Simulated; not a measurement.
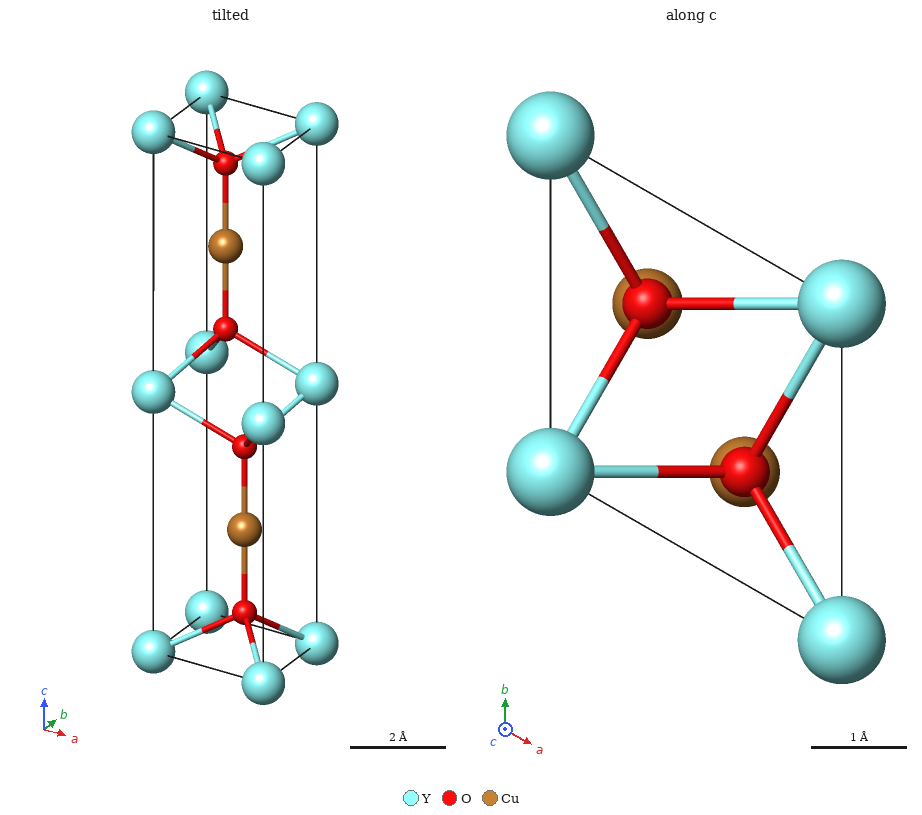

Drawn in the ball-and-stick manner and seen slightly off an axis and along the c axis. Atoms at the boundary of the conventional unit cell (the box) are drawn once for each face, edge or corner they touch. Cell: a = 3.54 Å, b = 3.54 Å, c = 11.41 Å, α = 90.00°, β = 90.00°, γ = 120.00°.

Where the cell comes from: an entry, possibly a prediction, of the Crystallography Open Database, scaled to 100.2 % of the listed volume. No relaxation was applied. A calculation with the program used it as input.

**What is this?**

The structure is one of YCuO2. The space group is P6_3/mmc (No. 194); the lattice is primitive hexagonal. It belongs to the family called delafossite (2H) type. Content of the cell: 2 Y, 2 Cu, 4 O (Z = 2). The neighbours of Y are six O in a distorted octahedral arrangement at about 2.3 Å. O is surrounded by three Y and one Cu in a distorted tetrahedral arrangement (about 2.3 Å to Y, 1.8 Å to Cu). Each Cu atom is coordinated by two O in a linear arrangement at about 1.8 Å. The bonds build a three-dimensional framework.

Theory: DFT, PAW plane waves, PBE. Numerical settings: plane waves up to 420 eV, k-points about 0.26 Å⁻¹ apart, Fermi-Dirac smearing of 0.071 eV, no spin polarisation.

**What is the band gap, if any?**

A semiconductor at this level, with a gap of 2.70 eV on the k-mesh.

**What net charge does each kind of atom have (Bader)?**

Y +2.17 e; Cu +0.51 e; O -1.34 e.

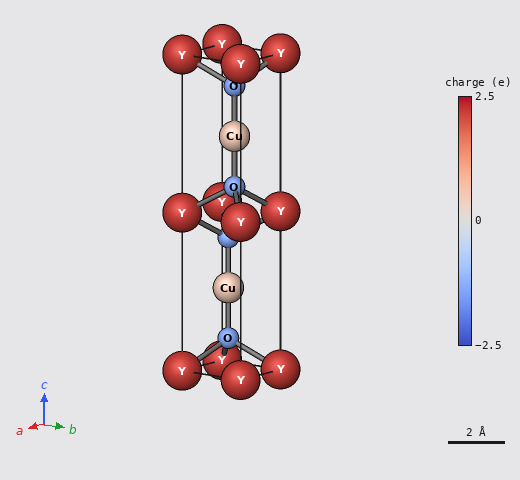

The atoms coloured by those charges. The run's cell of 8 atoms is drawn, so axes and origin can differ from the first picture.

**Does the calculation find this structure at rest?**

No. The largest force is 0.11 eV/Å, on O. The pressure is 1.0 GPa, so the cell would expand.

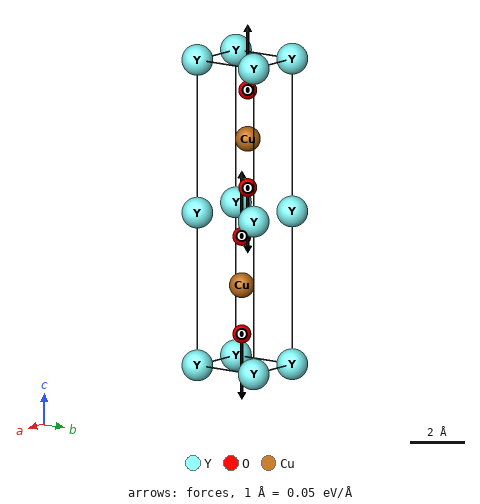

The forces as arrows. The run's cell of 8 atoms is drawn, so axes and origin can differ from the first picture.

Run time: the run behind this (8 atoms in its input) took 64 s (wall time) on one thread (processor not recorded). The program was a development build.
